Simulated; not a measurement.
# Al$_{8}$CrGa$_{7}$N$_{16}$ (charge +1): geometry relaxation (part 3 of 3)

Continued. System: Al$_{8}$CrGa$_{7}$N$_{16}$ (defect cell, 32 atoms in the cell, total charge +1). Method: DFT PBE, scalar-relativistic, plane waves, PAW, spin-polarised; cutoff 420 eV, 4×4×4 k-mesh, Gaussian smearing of 0.01 eV, collinear spins. The structure derives from a Materials Project entry. It belongs to a series of runs on one base structure; here: Cr on a Ga site (a), charge +1, atoms relaxed at the host's cell.

**File populations.tsv, continued**
```
15	Ga	2_3D	-	4.989261	4.989258
16	N	0_2S	-	0.726407	0.728806
16	N	1_2P	-	2.162679	2.177901
17	N	0_2S	-	0.705002	0.704450
17	N	1_2P	-	2.219898	2.219651
18	N	0_2S	-	0.705521	0.704568
18	N	1_2P	-	2.219644	2.218587
19	N	0_2S	-	0.726407	0.728806
19	N	1_2P	-	2.162679	2.177901
20	N	0_2S	-	0.705002	0.704450
20	N	1_2P	-	2.219898	2.219651
21	N	0_2S	-	0.705002	0.704450
21	N	1_2P	-	2.219898	2.219651
22	N	0_2S	-	0.705521	0.704568
22	N	1_2P	-	2.219644	2.218587
23	N	0_2S	-	0.705002	0.704450
23	N	1_2P	-	2.219898	2.219651
24	N	0_2S	-	0.705521	0.704568
24	N	1_2P	-	2.219644	2.218587
25	N	0_2S	-	0.705521	0.704568
25	N	1_2P	-	2.219644	2.218587
26	N	0_2S	-	0.705002	0.704450
26	N	1_2P	-	2.219898	2.219651
27	N	0_2S	-	0.705002	0.704450
27	N	1_2P	-	2.219898	2.219651
28	N	0_2S	-	0.705002	0.704450
28	N	1_2P	-	2.219898	2.219651
29	N	0_2S	-	0.705002	0.704450
29	N	1_2P	-	2.219898	2.219651
30	N	0_2S	-	0.726407	0.728806
30	N	1_2P	-	2.162679	2.177901
31	N	0_2S	-	0.726407	0.728806
31	N	1_2P	-	2.162679	2.177901
```

**Trajectory as extended XYZ (Å, eV, eV/Å), 5 frames, from step=1 to step=5**
```
32
Lattice="-6.3365 0.0000 -4.4631 6.3365 0.0000 -4.4631 0.0000 -6.3365 4.4631" Properties=species:S:1:pos:R:3:forces:R:3 step=1 energy=-40340.08417
Al   -1.5773   -1.5787   -6.7160   -0.0428   0.5669  -0.3319
Al   -1.5773   -4.7578    2.2103   -0.0428  -0.5669  -0.3319
Al    1.5896   -1.5910   -2.2103    0.5669   0.0428   0.3319
Al   -4.7593   -1.5787   -2.2528    0.0428   0.5669  -0.3319
Al   -4.7593   -4.7578   -2.2528    0.0428  -0.5669  -0.3319
Al    1.5896   -4.7456   -2.2103    0.5669  -0.0428   0.3319
Al   -1.5896   -1.5910   -2.2103   -0.5669   0.0428   0.3319
Al   -1.5896   -4.7456   -2.2103   -0.5669  -0.0428   0.3319
Cr    0.0000   -3.1683   -4.4631    0.0000   0.0000   0.0000
Ga    0.0000    0.0340   -0.0055    0.0000  -0.4859  -0.2378
Ga    3.2023   -3.1683    0.0055   -0.4859   0.0000   0.2378
Ga   -3.2023   -3.1683    0.0055    0.4859   0.0000   0.2378
Ga   -3.1683    0.0000   -4.4631    0.0000   0.0000   0.0000
Ga    3.1683    0.0000   -4.4631    0.0000   0.0000   0.0000
Ga    0.0000   -3.1683    0.0000    0.0000   0.0000   0.0000
Ga    0.0000   -0.0340   -4.4687    0.0000   0.4859  -0.2378
N     4.7883   -3.1683   -1.2093    0.9652   0.0000   1.4432
N    -1.5864    0.0099   -1.1679    0.1623   0.0852  -0.0027
N     1.6050   -3.1683   -1.1441   -0.0053   0.0000  -0.1626
N    -4.7883   -3.1683   -1.2093   -0.9652   0.0000   1.4432
N     1.5864    0.0099   -1.1679   -0.1623   0.0852  -0.0027
N     1.5864   -0.0099   -5.6310   -0.1623  -0.0852  -0.0027
N    -1.6050   -3.1683   -1.1441    0.0053   0.0000  -0.1626
N    -1.5864   -0.0099   -5.6310    0.1623  -0.0852  -0.0027
N     0.0000   -1.5633   -7.7822    0.0000  -0.0053   0.1626
N     0.0000   -4.7732    1.1441    0.0000   0.0053   0.1626
N     3.1584   -1.5819   -3.2953   -0.0852  -0.1623   0.0027
N    -3.1584   -1.5819   -3.2953    0.0852  -0.1623   0.0027
N    -3.1584   -4.7547   -3.2953    0.0852   0.1623   0.0027
N     3.1584   -4.7547   -3.2953   -0.0852   0.1623   0.0027
N     0.0000   -1.6201   -3.2538    0.0000  -0.9652  -1.4432
N     0.0000   -4.7165   -3.2538    0.0000   0.9652  -1.4432
32
Lattice="-6.3365 0.0000 -4.4631 6.3365 0.0000 -4.4631 0.0000 -6.3365 4.4631" Properties=species:S:1:pos:R:3:forces:R:3 step=2 energy=-40340.37077
Al   -1.5780   -1.5781   -6.6987   -0.0216   0.3584  -0.1994
Al   -1.5780   -4.7584    2.2276   -0.0216  -0.3584  -0.1994
Al    1.5902   -1.5903   -2.2276    0.3584   0.0216   0.1994
Al   -4.7586   -1.5781   -2.2356    0.0216   0.3584  -0.1994
Al   -4.7586   -4.7584   -2.2356    0.0216  -0.3584  -0.1994
Al    1.5902   -4.7463   -2.2276    0.3584  -0.0216   0.1994
Al   -1.5902   -1.5903   -2.2276   -0.3584   0.0216   0.1994
Al   -1.5902   -4.7463   -2.2276   -0.3584  -0.0216   0.1994
Cr    0.0000   -3.1683   -4.4631    0.0000   0.0000   0.0000
Ga    0.0000   -0.0057   -0.0149    0.0000  -0.1642  -0.1071
Ga    3.1626   -3.1683    0.0149   -0.1642   0.0000   0.1071
Ga   -3.1626   -3.1683    0.0149    0.1642   0.0000   0.1071
Ga   -3.1683    0.0000   -4.4631    0.0000   0.0000   0.0000
Ga    3.1683    0.0000   -4.4631    0.0000   0.0000   0.0000
Ga    0.0000   -3.1683    0.0000    0.0000   0.0000   0.0000
Ga    0.0000    0.0057   -4.4781    0.0000   0.1642  -0.1071
N     4.7950   -3.1683   -1.1550    0.5570   0.0000   0.7254
N    -1.5844    0.0002   -1.1701    0.0957   0.0032  -0.0222
N     1.5903   -3.1683   -1.1655    0.0328   0.0000  -0.0085
N    -4.7950   -3.1683   -1.1550   -0.5570   0.0000   0.7254
N     1.5844    0.0002   -1.1701   -0.0957   0.0032  -0.0222
N     1.5844   -0.0002   -5.6333   -0.0957  -0.0032  -0.0222
N    -1.5903   -3.1683   -1.1655   -0.0328   0.0000  -0.0085
N    -1.5844   -0.0002   -5.6333    0.0957  -0.0032  -0.0222
N     0.0000   -1.5780   -7.7608    0.0000   0.0328   0.0085
N     0.0000   -4.7585    1.1655    0.0000  -0.0328   0.0085
N     3.1681   -1.5839   -3.2930   -0.0032  -0.0957   0.0222
N    -3.1681   -1.5839   -3.2930    0.0032  -0.0957   0.0222
N    -3.1681   -4.7527   -3.2930    0.0032   0.0957   0.0222
N     3.1681   -4.7527   -3.2930   -0.0032   0.0957   0.0222
N     0.0000   -1.6267   -3.3081    0.0000  -0.5570  -0.7254
N     0.0000   -4.7098   -3.3081    0.0000   0.5570  -0.7254
32
Lattice="-6.3365 0.0000 -4.4631 6.3365 0.0000 -4.4631 0.0000 -6.3365 4.4631" Properties=species:S:1:pos:R:3:forces:R:3 step=3 energy=-40340.46834
Al   -1.5705   -1.5645   -6.6949   -0.0033   0.0301  -0.0458
Al   -1.5705   -4.7720    2.2314   -0.0033  -0.0301  -0.0458
Al    1.6038   -1.5978   -2.2314    0.0301   0.0033   0.0458
Al   -4.7661   -1.5645   -2.2318    0.0033   0.0301  -0.0458
Al   -4.7661   -4.7720   -2.2318    0.0033  -0.0301  -0.0458
Al    1.6038   -4.7387   -2.2314    0.0301  -0.0033   0.0458
Al   -1.6038   -1.5978   -2.2314   -0.0301   0.0033   0.0458
Al   -1.6038   -4.7387   -2.2314   -0.0301  -0.0033   0.0458
Cr    0.0000   -3.1683   -4.4631    0.0000   0.0000   0.0000
Ga    0.0000   -0.0125   -0.0250    0.0000  -0.0065   0.0240
Ga    3.1558   -3.1683    0.0250   -0.0065   0.0000  -0.0240
Ga   -3.1558   -3.1683    0.0250    0.0065   0.0000  -0.0240
Ga   -3.1683    0.0000   -4.4631    0.0000   0.0000   0.0000
Ga    3.1683    0.0000   -4.4631    0.0000   0.0000   0.0000
Ga    0.0000   -3.1683    0.0000    0.0000   0.0000   0.0000
Ga    0.0000    0.0125   -4.4882    0.0000   0.0065   0.0240
N     4.8231   -3.1683   -1.1181   -0.1363   0.0000  -0.0318
N    -1.5819   -0.0123   -1.1735   -0.0008   0.0317  -0.0203
N     1.5949   -3.1683   -1.1630   -0.0078   0.0000  -0.0302
N    -4.8231   -3.1683   -1.1181    0.1363   0.0000  -0.0318
N     1.5819   -0.0123   -1.1735    0.0008   0.0317  -0.0203
N     1.5819    0.0123   -5.6366    0.0008  -0.0317  -0.0203
N    -1.5949   -3.1683   -1.1630    0.0078   0.0000  -0.0302
N    -1.5819    0.0123   -5.6366   -0.0008  -0.0317  -0.0203
N     0.0000   -1.5734   -7.7633    0.0000  -0.0078   0.0302
N     0.0000   -4.7631    1.1630    0.0000   0.0078   0.0302
N     3.1805   -1.5863   -3.2896   -0.0317   0.0008   0.0203
N    -3.1805   -1.5863   -3.2896    0.0317   0.0008   0.0203
N    -3.1805   -4.7502   -3.2896    0.0317  -0.0008   0.0203
N     3.1805   -4.7502   -3.2896   -0.0317  -0.0008   0.0203
N     0.0000   -1.6548   -3.3450    0.0000   0.1363   0.0318
N     0.0000   -4.6817   -3.3450    0.0000  -0.1363   0.0318
32
Lattice="-6.3365 0.0000 -4.4631 6.3365 0.0000 -4.4631 0.0000 -6.3365 4.4631" Properties=species:S:1:pos:R:3:forces:R:3 step=4 energy=-40340.47137
Al   -1.5724   -1.5638   -6.6987    0.0040  -0.0018   0.0059
Al   -1.5724   -4.7728    2.2276    0.0040   0.0018   0.0059
Al    1.6045   -1.5958   -2.2276   -0.0018  -0.0040  -0.0059
Al   -4.7641   -1.5638   -2.2356   -0.0040  -0.0018   0.0059
Al   -4.7641   -4.7728   -2.2356   -0.0040   0.0018   0.0059
Al    1.6045   -4.7407   -2.2276   -0.0018   0.0040  -0.0059
Al   -1.6045   -1.5958   -2.2276    0.0018  -0.0040  -0.0059
Al   -1.6045   -4.7407   -2.2276    0.0018   0.0040  -0.0059
Cr    0.0000   -3.1683   -4.4631    0.0000   0.0000   0.0000
Ga    0.0000   -0.0145   -0.0249    0.0000   0.0334   0.0171
Ga    3.1538   -3.1683    0.0249    0.0334   0.0000  -0.0171
Ga   -3.1538   -3.1683    0.0249   -0.0334   0.0000  -0.0171
Ga   -3.1683    0.0000   -4.4631    0.0000   0.0000   0.0000
Ga    3.1683    0.0000   -4.4631    0.0000   0.0000   0.0000
Ga    0.0000   -3.1683    0.0000    0.0000   0.0000   0.0000
Ga    0.0000    0.0145   -4.4881    0.0000  -0.0334   0.0171
N     4.8162   -3.1683   -1.1209   -0.0084   0.0000   0.0161
N    -1.5823   -0.0092   -1.1737   -0.0008  -0.0082  -0.0042
N     1.5937   -3.1683   -1.1635   -0.0054   0.0000  -0.0003
N    -4.8162   -3.1683   -1.1209    0.0084   0.0000   0.0161
N     1.5823   -0.0092   -1.1737    0.0008  -0.0082  -0.0042
N     1.5823    0.0092   -5.6368    0.0008   0.0082  -0.0042
N    -1.5937   -3.1683   -1.1635    0.0054   0.0000  -0.0003
N    -1.5823    0.0092   -5.6368   -0.0008   0.0082  -0.0042
N     0.0000   -1.5745   -7.7627    0.0000  -0.0054   0.0003
N     0.0000   -4.7620    1.1635    0.0000   0.0054   0.0003
N     3.1774   -1.5859   -3.2895    0.0082   0.0008   0.0042
N    -3.1774   -1.5859   -3.2895   -0.0082   0.0008   0.0042
N    -3.1774   -4.7506   -3.2895   -0.0082  -0.0008   0.0042
N     3.1774   -4.7506   -3.2895    0.0082  -0.0008   0.0042
N     0.0000   -1.6480   -3.3422    0.0000   0.0084  -0.0161
N     0.0000   -4.6886   -3.3422    0.0000  -0.0084  -0.0161
32
Lattice="-6.3365 0.0000 -4.4631 6.3365 0.0000 -4.4631 0.0000 -6.3365 4.4631" Properties=species:S:1:pos:R:3:forces:R:3 step=5 energy=-40340.47156
Al   -1.5721   -1.5637   -6.6983    0.0002   0.0024  -0.0029
Al   -1.5721   -4.7728    2.2280    0.0002  -0.0024  -0.0029
Al    1.6045   -1.5962   -2.2280    0.0024  -0.0002   0.0029
Al   -4.7644   -1.5637   -2.2351   -0.0002   0.0024  -0.0029
Al   -4.7644   -4.7728   -2.2351   -0.0002  -0.0024  -0.0029
Al    1.6045   -4.7404   -2.2280    0.0024   0.0002   0.0029
Al   -1.6045   -1.5962   -2.2280   -0.0024  -0.0002   0.0029
Al   -1.6045   -4.7404   -2.2280   -0.0024   0.0002   0.0029
Cr    0.0000   -3.1683   -4.4631    0.0000   0.0000   0.0000
Ga    0.0000   -0.0131   -0.0242    0.0000   0.0095   0.0054
Ga    3.1552   -3.1683    0.0242    0.0095   0.0000  -0.0054
Ga   -3.1552   -3.1683    0.0242   -0.0095   0.0000  -0.0054
Ga   -3.1683    0.0000   -4.4631    0.0000   0.0000   0.0000
Ga    3.1683    0.0000   -4.4631    0.0000   0.0000   0.0000
Ga    0.0000   -3.1683    0.0000    0.0000   0.0000   0.0000
Ga    0.0000    0.0131   -4.4873    0.0000  -0.0095   0.0054
N     4.8163   -3.1683   -1.1205   -0.0030   0.0000   0.0090
N    -1.5822   -0.0096   -1.1737   -0.0002  -0.0016  -0.0018
N     1.5939   -3.1683   -1.1636   -0.0047   0.0000  -0.0020
N    -4.8163   -3.1683   -1.1205    0.0030   0.0000   0.0090
N     1.5822   -0.0096   -1.1737    0.0002  -0.0016  -0.0018
N     1.5822    0.0096   -5.6369    0.0002   0.0016  -0.0018
N    -1.5939   -3.1683   -1.1636    0.0047   0.0000  -0.0020
N    -1.5822    0.0096   -5.6369   -0.0002   0.0016  -0.0018
N     0.0000   -1.5744   -7.7627    0.0000  -0.0047   0.0020
N     0.0000   -4.7621    1.1636    0.0000   0.0047   0.0020
N     3.1779   -1.5861   -3.2894    0.0016   0.0002   0.0018
N    -3.1779   -1.5861   -3.2894   -0.0016   0.0002   0.0018
N    -3.1779   -4.7505   -3.2894   -0.0016  -0.0002   0.0018
N     3.1779   -4.7505   -3.2894    0.0016  -0.0002   0.0018
N     0.0000   -1.6481   -3.3427    0.0000   0.0030  -0.0090
N     0.0000   -4.6885   -3.3427    0.0000  -0.0030  -0.0090
```

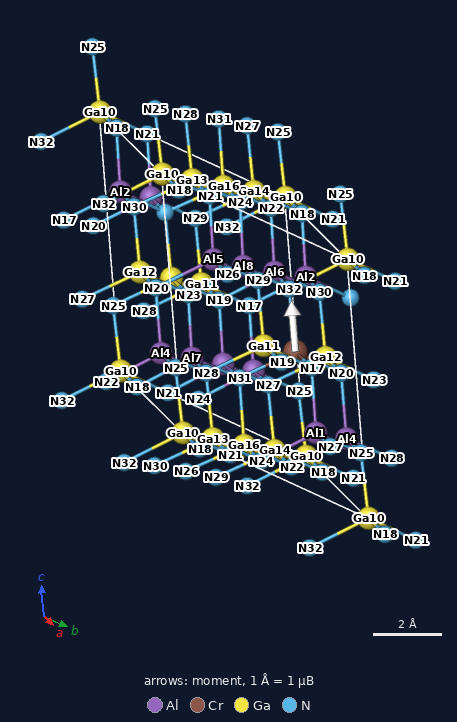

Figure 1. Magnetic moments of the sites as white arrows (ball-and-stick view of the cell of the calculation, seen slightly off an axis; bonded neighbours outside the cell are drawn too; atoms are numbered from 1 in the order of the input); small moments hardly show. The run is collinear, so the axis drawn is arbitrary. Site moments: Cr9 (1.56 μB). They are counted near the atoms and needn't add up to the moment of the cell.

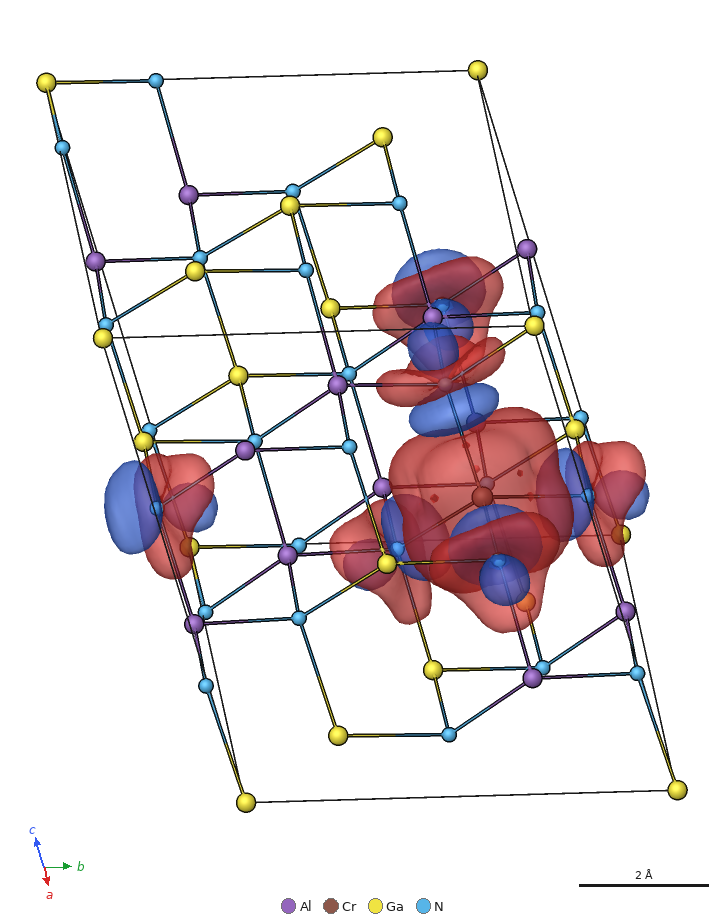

Figure 2. Isosurfaces of the spin density (up minus down) at +0.008 (red) and −0.008 e/Å³ (blue), seen at an oblique angle. Sticks mark near contacts. The outline is the calculation cell. The largest spin moments sit on Cr: +1.6 μB in one cell of 32 atoms: a single local moment. The cell of the calculation (32 atoms) carries 2.0 μB net. In a PAW calculation such maps are meaningful between the atoms, not at the nuclei.

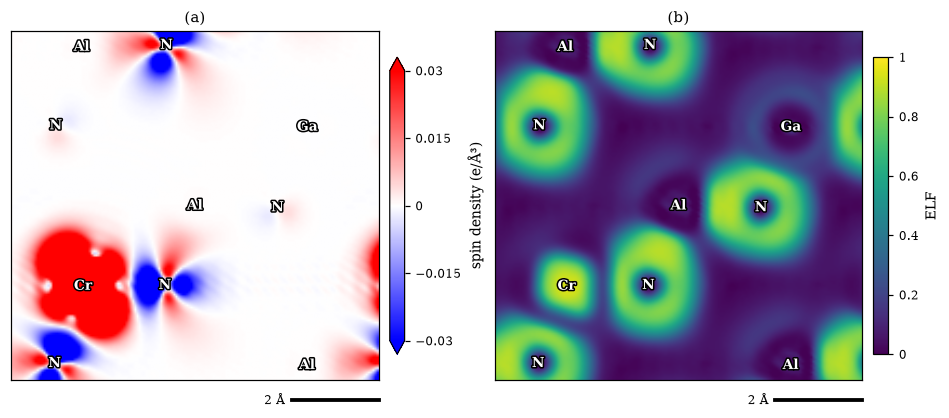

Figure 3. (a) magnetisation density (up minus down); (b) ELF on the (101̄) plane of the calculation cell. The section cuts through Al, Cr, Ga and N sites. Cr–N (1.89 Å): the ELF is about 0.35 at the midpoint. Al–N (1.91 Å): the ELF peaks at about 0.90 between the atoms, which marks a polar covalent bond. Ga–N (1.97 Å): the ELF is about 0.45 at the midpoint. Al–N (1.95 Å): the ELF peaks at about 0.90 between the atoms (a shared but strongly polarised pair). The strong features right at Cr lie inside the PAW spheres (semicore, d or f shells) and say nothing about bonding. The largest spin moments sit on Cr: +1.6 μB in one cell of 32 atoms: a single local moment. The cell of the calculation (32 atoms) carries 2.0 μB net.

Cost: the PBE relaxation behind this (32 atoms in its input) needed 5.7 min on 4 threads of Arm Neoverse V1, with a peak memory of 1.8 GiB. The command was `dft run input.yaml --threads 4 --pin off --max-ram 8192MiB --backend cpu --events-out ev --progress --plain --runs-dir out`. The machine was shared, and the program was a development build.
